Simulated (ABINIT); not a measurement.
**Run report: InP, dielectric calculation (part 3 of 3)**

Continued. System: InP (P6₃mc, 4 atoms in the cell). Method: Kohn-Sham DFT of a periodic cell, PBE, PseudoDojo NC SR PBE v0.4.1 standard, no spin polarisation (ABINIT 10.8.3); cutoff 952.4 eV, 4×4×2 k-mesh, fixed occupations. The structure derives from a Materials Project entry. The settings are looser than a standard set-up, so the numbers are not reference values.

Geometry of the input (Å; fractional positions):
```
4.1681  0.0000  0.0000
-2.0841  3.6097  0.0000
0.0000  0.0000  6.8400
In 0.3333  0.6667  0.0002
In 0.6667  0.3333  0.5002
P  0.3333  0.6667  0.3748
P  0.6667  0.3333  0.8748
```

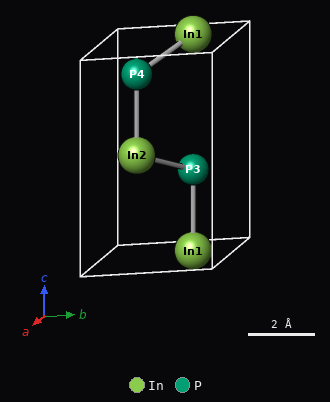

Fig. 1: The input geometry (ball-and-stick view of the cell of the calculation, seen slightly off an axis; atoms are numbered from 1 in the order of the input).

**What the program printed, continued**
```
     iter   2DEtotal(Ha)        deltaE(Ha) residm    vres2
-ETOT  1  -115.75222462181     -1.158E+02 4.530E+00 2.328E+04
 ETOT  2  -123.70326129876     -7.951E+00 3.783E-01 1.879E+03
 ETOT  3  -124.34292781794     -6.397E-01 9.845E-03 8.053E+01
 ETOT  4  -124.36920558692     -2.628E-02 1.240E-03 1.986E+01
 ETOT  5  -124.37679616963     -7.591E-03 2.919E-05 4.197E-01
 ETOT  6  -124.37686140622     -6.524E-05 6.051E-06 2.070E-02
 ETOT  7  -124.37686548338     -4.077E-06 1.169E-07 1.846E-03
 ETOT  8  -124.37686615141     -6.680E-07 1.679E-08 9.335E-05
 ETOT  9  -124.37686618578     -3.438E-08 9.805E-10 5.278E-06
 ETOT 10  -124.37686618733     -1.547E-09 9.133E-11 1.695E-06
 ETOT 11  -124.37686618788     -5.493E-10 6.610E-12 6.216E-08
 ETOT 12  -124.37686618790     -2.051E-11 9.606E-13 4.386E-09

 At SCF step   12       vres2   =  4.39E-09 < tolvrs=  1.00E-08 =>converged.
-open ddk wf file :runo_DS2_1WF13
-open ddk wf file :runo_DS2_1WF14
-open ddk wf file :runo_DS2_1WF15
================================================================================

 ----iterations are completed or convergence reached----

 Mean square residual over all n,k,spin=   85.497E-15; max=  96.061E-14

 2DEtotal=   -0.1243768662E+03 Ha. Also 2DEtotal=   -0.338446694590E+04 eV
    (  non-var. 2DEtotal :   -1.2437686317E+02 Ha)
================================================================================

 ---- first-order wavefunction calculations are completed ----

 ==> Compute Derivative Database <==
 The violation of the charge neutrality conditions
 by the effective charges is as follows :
    atom        electric field
 displacement     direction
       1               1       -1.977440        0.000000
       1               2        0.000000        0.000000
       1               3        0.000000        0.000000
       2               1        0.000000        0.000000
       2               2       -1.977440        0.000000
       2               3        0.000000        0.000000
       3               1        0.000000        0.000000
       3               2        0.000000        0.000000
       3               3       -0.199709        0.000000

 Effective charge tensors after
 imposition of the charge neutrality (if requested by user),
 and eventual restriction to some part :
   atom    displacement
         1         1    2.963186E+00    0.000000E+00    0.000000E+00
         1         2    1.195029E-16    2.963186E+00    0.000000E+00
         1         3    0.000000E+00    0.000000E+00    2.649320E+00
         2         1    2.963186E+00    0.000000E+00    0.000000E+00
         2         2    1.007681E-15    2.963186E+00    0.000000E+00
         2         3    0.000000E+00    0.000000E+00    2.649320E+00
         3         1   -2.963186E+00    0.000000E+00    0.000000E+00
         3         2   -4.101214E-16   -2.963186E+00    0.000000E+00
         3         3    0.000000E+00    0.000000E+00   -2.649320E+00
         4         1   -2.963186E+00    0.000000E+00    0.000000E+00
         4         2   -7.170628E-16   -2.963186E+00    0.000000E+00
         4         3    0.000000E+00    0.000000E+00   -2.649320E+00
 Now, the imaginary part of the dynamical matrix is zeroed

  Dielectric tensor, in cartesian coordinates,
     j1       j2             matrix element
  dir pert dir pert     real part    imaginary part

   1    6   1    6        15.3448840062        -0.0000000000

   2    6   2    6        15.3448840061        -0.0000000000

   3    6   3    6        10.5243910716        -0.0000000000

  Effective charges, in cartesian coordinates,
  (from electric field response)
   if specified in the inputs, charge neutrality has been imposed
     j1       j2             matrix element
  dir pert dir pert     real part    imaginary part

   1    1   1    6         2.9631862476         0.0000000000
   1    2   1    6         2.9631862476         0.0000000000
   1    3   1    6        -2.9631862476         0.0000000000
   1    4   1    6        -2.9631862476         0.0000000000

   2    1   2    6         2.9631862476         0.0000000000
   2    2   2    6         2.9631862476         0.0000000000
   2    3   2    6        -2.9631862476         0.0000000000
   2    4   2    6        -2.9631862476         0.0000000000

   3    1   3    6         2.6493204058         0.0000000000
   3    2   3    6         2.6493204058         0.0000000000
   3    3   3    6        -2.6493204058         0.0000000000
   3    4   3    6        -2.6493204058         0.0000000000

== END DATASET(S) ==============================================================
================================================================================

 -outvars: echo values of variables after computation  --------
            acell      7.8765875972E+00  7.8765875970E+00  1.2925707936E+01 Bohr
           etotal1    -1.4678383334E+02
           etotal2    -1.6104097821E+01
           etotal3    -1.2437686619E+02
            fcart1    -4.2731785655E-29  5.7730626605E-28  2.9595196532E-04
                       1.6238078549E-28 -1.7269845566E-28  2.9595196532E-04
                      -7.6917214178E-29 -3.4539691130E-29 -2.9595196532E-04
                      -4.2731785655E-29 -3.7006811926E-28 -2.9595196532E-04
            fcart3     0.0000000000E+00  0.0000000000E+00  0.0000000000E+00
                       0.0000000000E+00  0.0000000000E+00  0.0000000000E+00
                       0.0000000000E+00  0.0000000000E+00  0.0000000000E+00
                       0.0000000000E+00  0.0000000000E+00  0.0000000000E+00
            rprim      1.0000000000E+00  0.0000000000E+00  0.0000000000E+00
                      -5.0000000000E-01  8.6602540380E-01  0.0000000000E+00
                       0.0000000000E+00  0.0000000000E+00  1.0000000000E+00
           strten1    -7.4776360288E-05 -7.4776360228E-05 -5.7994980966E-05
                       0.0000000000E+00  0.0000000000E+00 -6.7999561508E-14
           strten3     0.0000000000E+00  0.0000000000E+00  0.0000000000E+00
                       0.0000000000E+00  0.0000000000E+00  0.0000000000E+00
           xangst      3.3333139191E-11  2.4064598077E+00  1.3423480512E-03
                       2.0840553267E+00  1.2032299038E+00  3.4213373831E+00
                       3.3333139191E-11  2.4064598077E+00  2.5636607682E+00
                       2.0840553267E+00  1.2032299038E+00  5.9836558032E+00
             xred      3.3333333333E-01  6.6666666667E-01  1.9625000000E-04
                       6.6666666667E-01  3.3333333333E-01  5.0019625000E-01
                       3.3333333333E-01  6.6666666667E-01  3.7480475000E-01
                       6.6666666667E-01  3.3333333333E-01  8.7480475000E-01
 Calculation completed.
```
